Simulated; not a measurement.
Geometry relaxation of TiO$_{2}$ (part 4 of 4)

The same run, continued: TiO$_{2}$ (slab, 36 atoms in the cell); DFT PBE+D3(BJ), scalar-relativistic, plane waves, PAW, no spin polarisation; cutoff 420 eV, 5×4×1 k-mesh, Gaussian smearing of 0.05 eV. The structure derives from an entry of the Crystallography Open Database. The input holds or restrains some coordinates.

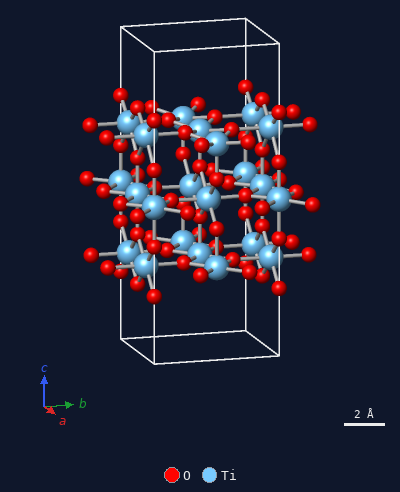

Fig. 1: The geometry at step 7 of the log (ball-and-stick view of the cell of the calculation, with the vacuum cut short, seen slightly off an axis; bonded neighbours outside the cell are drawn too).

Trajectory as extended XYZ, continued:
```
36
Lattice="5.9085 0.0000 0.0000 0.0000 6.5169 0.0000 0.0000 0.0000 26.0666" Properties=species:S:1:pos:R:3:forces:R:3 step=6 energy=-43665.86573
O     0.0000    0.0000    8.5000    0.0000   0.0000   1.8064
O     2.9543    0.0000    8.5000    0.0000   0.0000   1.8064
Ti    0.0000    3.2585    9.7749    0.0000   0.0000   2.4405
Ti    2.9543    3.2585    9.7749    0.0000   0.0000   2.4405
Ti    1.4771    0.0000    9.7749    0.0000   0.0000  -3.0634
Ti    4.4314    0.0000    9.7749    0.0000   0.0000  -3.0634
O     1.4771    1.9836    9.7749    0.0000   1.9926  -0.7644
O     4.4314    1.9836    9.7749    0.0000   1.9926  -0.7644
O     1.4771    4.5333    9.7749    0.0000  -1.9926  -0.7644
O     4.4314    4.5333    9.7749    0.0000  -1.9926  -0.7644
O     0.0000    0.0000   11.0497    0.0000   0.0000   1.5583
O     2.9543    0.0000   11.0497    0.0000   0.0000   1.5583
O     0.0000    3.2585   11.7585    0.0000   0.0000  -1.1672
O     2.9543    3.2585   11.7585    0.0000   0.0000  -1.1672
Ti    0.0000    0.0000   13.0829    0.0000   0.0000  -0.0600
Ti    2.9543    0.0000   13.0829    0.0000   0.0000  -0.0600
Ti    1.4771    3.2585   12.9861    0.0000   0.0000  -0.0674
Ti    4.4314    3.2585   12.9861    0.0000   0.0000  -0.0674
O     1.4771    5.1999   13.0250    0.0000  -0.0015   0.0173
O     4.4314    5.1999   13.0250    0.0000  -0.0015   0.0173
O     1.4771    1.3170   13.0250    0.0000   0.0015   0.0173
O     4.4314    1.3170   13.0250    0.0000   0.0015   0.0173
O     0.0000    3.2585   14.3131    0.0000   0.0000   0.0772
O     2.9543    3.2585   14.3131    0.0000   0.0000   0.0772
O     0.0000    0.0000   14.9785    0.0000   0.0000   0.0662
O     2.9543    0.0000   14.9785    0.0000   0.0000   0.0662
Ti    0.0000    3.2585   16.1395    0.0000   0.0000  -0.0498
Ti    2.9543    3.2585   16.1395    0.0000   0.0000  -0.0498
Ti    1.4771    0.0000   16.4583    0.0000   0.0000  -0.0481
Ti    4.4314    0.0000   16.4583    0.0000   0.0000  -0.0481
O     1.4771    2.0425   16.4568    0.0000   0.0042   0.0066
O     4.4314    2.0425   16.4568    0.0000   0.0042   0.0066
O     1.4771    4.4745   16.4568    0.0000  -0.0042   0.0066
O     4.4314    4.4745   16.4568    0.0000  -0.0042   0.0066
O     0.0000    0.0000   17.5404    0.0000   0.0000  -0.0116
O     2.9543    0.0000   17.5404    0.0000   0.0000  -0.0116
36
Lattice="5.9085 0.0000 0.0000 0.0000 6.5169 0.0000 0.0000 0.0000 26.0666" Properties=species:S:1:pos:R:3:forces:R:3 step=7 energy=-43665.86631
O     0.0000    0.0000    8.5000    0.0000   0.0000   1.8077
O     2.9543    0.0000    8.5000    0.0000   0.0000   1.8077
Ti    0.0000    3.2585    9.7749    0.0000   0.0000   2.4434
Ti    2.9543    3.2585    9.7749    0.0000   0.0000   2.4434
Ti    1.4771    0.0000    9.7749    0.0000   0.0000  -3.0698
Ti    4.4314    0.0000    9.7749    0.0000   0.0000  -3.0698
O     1.4771    1.9836    9.7749    0.0000   1.9911  -0.7646
O     4.4314    1.9836    9.7749    0.0000   1.9911  -0.7646
O     1.4771    4.5333    9.7749    0.0000  -1.9911  -0.7646
O     4.4314    4.5333    9.7749    0.0000  -1.9911  -0.7646
O     0.0000    0.0000   11.0497    0.0000   0.0000   1.5433
O     2.9543    0.0000   11.0497    0.0000   0.0000   1.5433
O     0.0000    3.2585   11.7585    0.0000   0.0000  -1.1966
O     2.9543    3.2585   11.7585    0.0000   0.0000  -1.1966
Ti    0.0000    0.0000   13.0805    0.0000   0.0000  -0.0041
Ti    2.9543    0.0000   13.0805    0.0000   0.0000  -0.0041
Ti    1.4771    3.2585   12.9845    0.0000   0.0000  -0.0007
Ti    4.4314    3.2585   12.9845    0.0000   0.0000  -0.0007
O     1.4771    5.1997   13.0256    0.0000   0.0015  -0.0001
O     4.4314    5.1997   13.0256    0.0000   0.0015  -0.0001
O     1.4771    1.3173   13.0256    0.0000  -0.0015  -0.0001
O     4.4314    1.3173   13.0256    0.0000  -0.0015  -0.0001
O     0.0000    3.2585   14.3134    0.0000   0.0000   0.0018
O     2.9543    3.2585   14.3134    0.0000   0.0000   0.0018
O     0.0000    0.0000   14.9774    0.0000   0.0000  -0.0034
O     2.9543    0.0000   14.9774    0.0000   0.0000  -0.0034
Ti    0.0000    3.2585   16.1380    0.0000   0.0000  -0.0002
Ti    2.9543    3.2585   16.1380    0.0000   0.0000  -0.0002
Ti    1.4771    0.0000   16.4529    0.0000   0.0000   0.0034
Ti    4.4314    0.0000   16.4529    0.0000   0.0000   0.0034
O     1.4771    2.0428   16.4553    0.0000  -0.0032   0.0013
O     4.4314    2.0428   16.4553    0.0000  -0.0032   0.0013
O     1.4771    4.4741   16.4553    0.0000   0.0032   0.0013
O     4.4314    4.4741   16.4553    0.0000   0.0032   0.0013
O     0.0000    0.0000   17.5347    0.0000   0.0000   0.0021
O     2.9543    0.0000   17.5347    0.0000   0.0000   0.0021
```

Summary:

```tsv
quantity	value
outcome	converged under the restraints of the input
electrons treated	288
free energy	−43665.8663 eV
vacuum level above the Fermi level, top face	6.42 eV
vacuum level above the Fermi level, bottom face	6.48 eV
Fermi energy	−0.267 eV
gap on the k-point mesh	0.96 eV
final volume	1003.71 Å³
vacuum level above the Fermi level (upper face)	6.42 eV
largest force (length of the vector) at the end, held atoms and coordinates included	3.070 eV/Å
hardware	8 threads of Intel Xeon (Granite Rapids), 192 GiB of memory available, shared host
wall time	1.8 min (CPU time 14 min)
peak memory	5.9 GiB
```

Notes:

The program warns: the exchange-correlation potential is rough where the density is thin.
